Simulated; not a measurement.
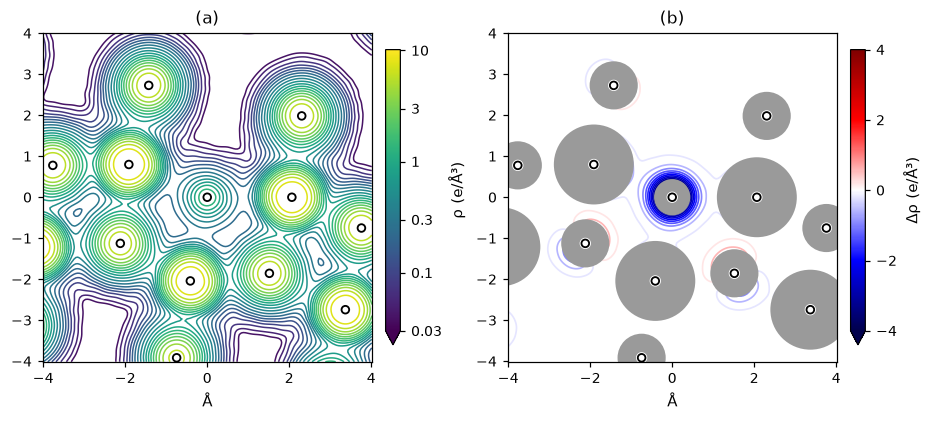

A point defect in TiO2, in a 48-site supercell (relaxed): (a) valence pseudo-density and (b) its difference from the perfect crystal, on a plane through the defect site (centre) and two of its neighbours; periodic copies of the defect may show near the edges. Circles mark nuclei; grey discs cover the cores in (b).

Host space group C2/c; k mesh 2×2×1, Gaussian smearing of 0.05 eV; spin-polarised. The host cell comes from a database of computed structures, not from a measurement. Periodic copies of the defect are only 7.7 Å apart, so its states may overlap. The defect started at one place with small seeded moments; other sites and spin states weren't tried.

Level of theory: DFT PBE, scalar-relativistic, plane waves, PAW.

### Which defect is it: interstitial H, interstitial Li or H on an oxygen site?

H on an oxygen site: the site holds an atom whose density differs from that of its host twins. Counted by group (filled d shells left out), the cell holds 5 valence electrons fewer than the perfect one, and no moment. The electron count is odd, yet no moment remains: both spins share partly filled bands (by smearing, or filled at some k-points only), which isn't shown to be the ground state.

Run times: 4.3 min (neutral defect) and 5.2 s (perfect supercell), on 4 threads of Arm Neoverse V2 (shared host).
